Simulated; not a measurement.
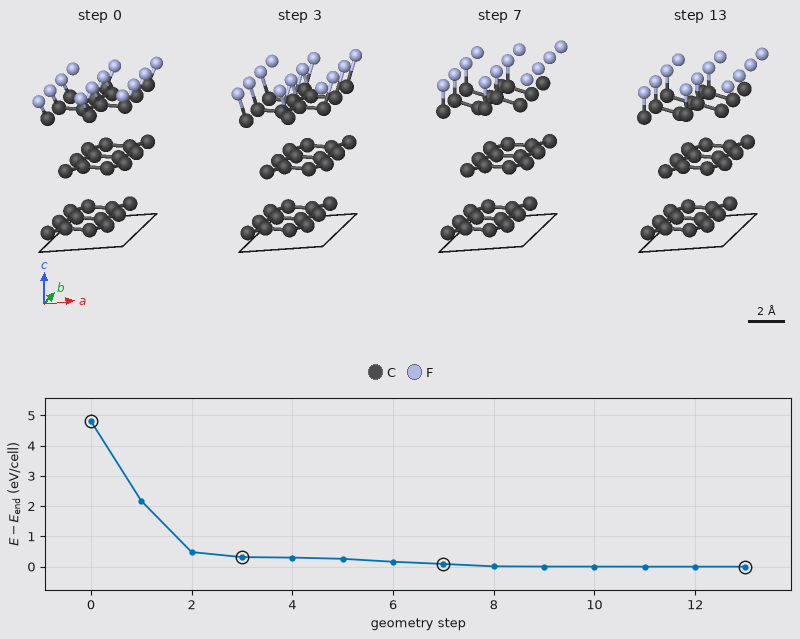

Frames of a constrained relaxation of a slab of composition C₆F (cut from the C2/m phase), marked on the history of the run. Style: ball-and-stick. Shown: the 2 × 3 repeat of the cell, outlined in the plane, without the vacuum, slightly off an axis.

Case: F put at a bridge C-C site. The slab is the (0 0 1) face of C with F on it. 2 atoms are held fixed.

These are results of DFT PBE+D3(BJ), scalar-relativistic, plane waves, PAW, not measurements. Settings: plane-wave cutoff 420 eV; k-point mesh 12 × 12 × 1; occupations gaussian; smearing width 0.05 eV; collinear spin; dipole correction; atoms relaxed in a fixed cell; force threshold 0.03 eV/Å; at most 70 steps.

Q: Describe the path.

A: The atom that moves furthest is the F atom (0.63 Å at 44° to the normal (+c side)). By element the largest moves are F 0.63 Å, C 0.34 Å. The cell doesn't change. Near-neighbour distances that change, for instance: C–F 1.345 → 2.289 Å, C–F 1.344 → 1.473 Å, C–C 1.423 → 1.460 Å. Near contacts open: C–F (1.34 → 2.29 Å). Bond angles that change, for instance: C–C–F 58.1° → 102.6°, C–C–C 120.0° → 115.2°, C–C–F 105.4° → 102.9°. Over 13 geometry steps the energy falls by 4.816 eV per cell of the calculation. The largest force component goes from 20 to 0.0098 eV/Å. The forces were under the threshold at step 10 (counted from 0), but the run went on from there. The program noted that the starting moments weren't kept. The run may lie on a higher electronic state than the lowest, so the end point isn't shown to be the ground-state structure. From step 0 to 3: the F atom moves most (0.47 Å), energy −4.500 eV per cell of the calculation. From step 3 to 7: a C atom moves most (0.64 Å), energy −0.226 eV per cell of the calculation. From step 7 to 13: the F atom moves most (0.45 Å), energy −90.2 meV per cell of the calculation.

Limits of the set-up: the periodic images lie only 2.5 Å apart, so the values are limited by the cell's size.

Cost: the PBE+D3(BJ) relaxation behind this (7 atoms in its input) took 7 min of wall time on one thread of Intel Xeon 6975P-C (Granite Rapids), with a peak memory of 0.83 GiB. Launch command: `dft run input.yaml --threads 1 --pin off --max-ram 2560MiB --backend cpu --events-out ev --progress --plain --runs-dir out`. The host was shared with other jobs. The program was a development build.
